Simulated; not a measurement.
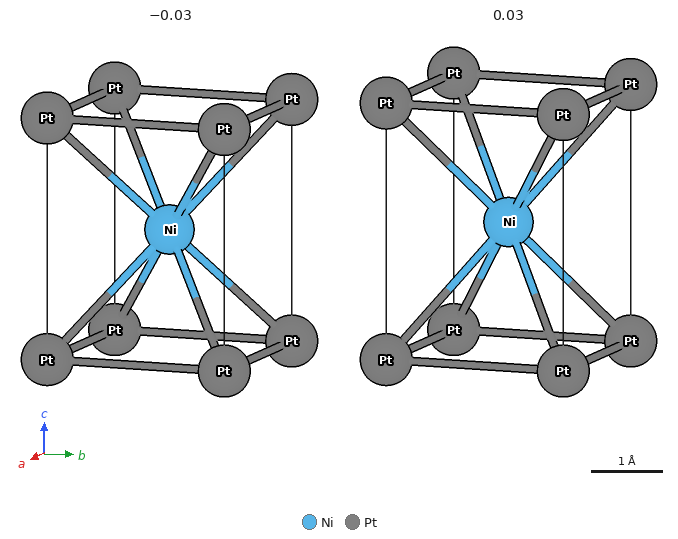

Solid NiPt (set up in P4/mmm), under strain along c alone (the other axes held, atoms fixed by symmetry), with energies (extrapolated to zero smearing) counted from the relaxed crystal, which is the row at zero. The picture shows the first and the last member. A ball-and-stick model of the cell of the calculation, seen slightly off an axis.

Computed with an electronic-structure code: DFT PBEsol, scalar-relativistic, plane waves, PAW. Set-up: plane-wave cutoff 420 eV; k-point mesh 16 × 16 × 12; occupations gaussian; smearing width 0.1 eV; collinear spin.

```json
{"strain": "−0.03", "energy (meV/atom)": "11.87", "a (Å)": "2.680", "c (Å)": "3.468"}
{"strain": "−0.02", "energy (meV/atom)": "5.25", "a (Å)": "2.680", "c (Å)": "3.504"}
{"strain": "−0.01", "energy (meV/atom)": "1.30", "a (Å)": "2.680", "c (Å)": "3.539"}
{"strain": "0.0", "energy (meV/atom)": "0.00", "a (Å)": "2.680", "c (Å)": "3.575"}
{"strain": "0.01", "energy (meV/atom)": "1.23", "a (Å)": "2.680", "c (Å)": "3.611"}
{"strain": "0.02", "energy (meV/atom)": "?", "a (Å)": "?", "c (Å)": "?"}
{"strain": "0.03", "energy (meV/atom)": "10.85", "a (Å)": "2.680", "c (Å)": "3.682"}
```

Q: Estimate the missing row from the others, and compare with the calculation.

A: A parabola through three neighbouring rows (0.0, 0.01, 0.03) gives, with Lagrange weights, (−0.3333)(0.00) + (1.0000)(1.23) + (0.3333)(10.85) = 4.85 meV/atom. The calculation gives 4.88 meV/atom (a = 2.680 Å, c = 3.647 Å). The estimate is 0.03 meV/atom too low. From the first member to the last: Ni–Pt 2.569 → 2.642 Å.

The whole series:

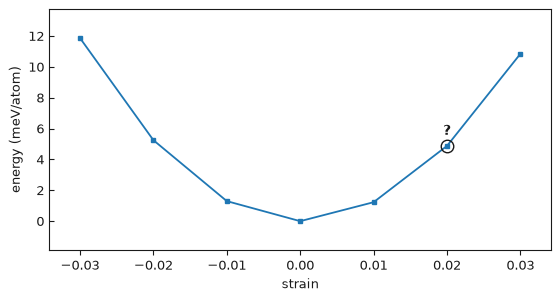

The cells carry a magnetic moment (0.9 to 1.1 μB per cell, summed over the sites, first to last member); only the order that this cell allows was tried.

Run times: 7 of the runs behind this (PBEsol single point; inputs of 2 atoms) needed 42 to 48 s of wall time each (median 46 s), on one thread (processor not recorded). Launch command of the longest: `dft run input.yaml --threads 1 --pin off --max-ram 1331MiB --backend cpu --events-out ev --progress --plain --runs-dir out`. The program was a development build.
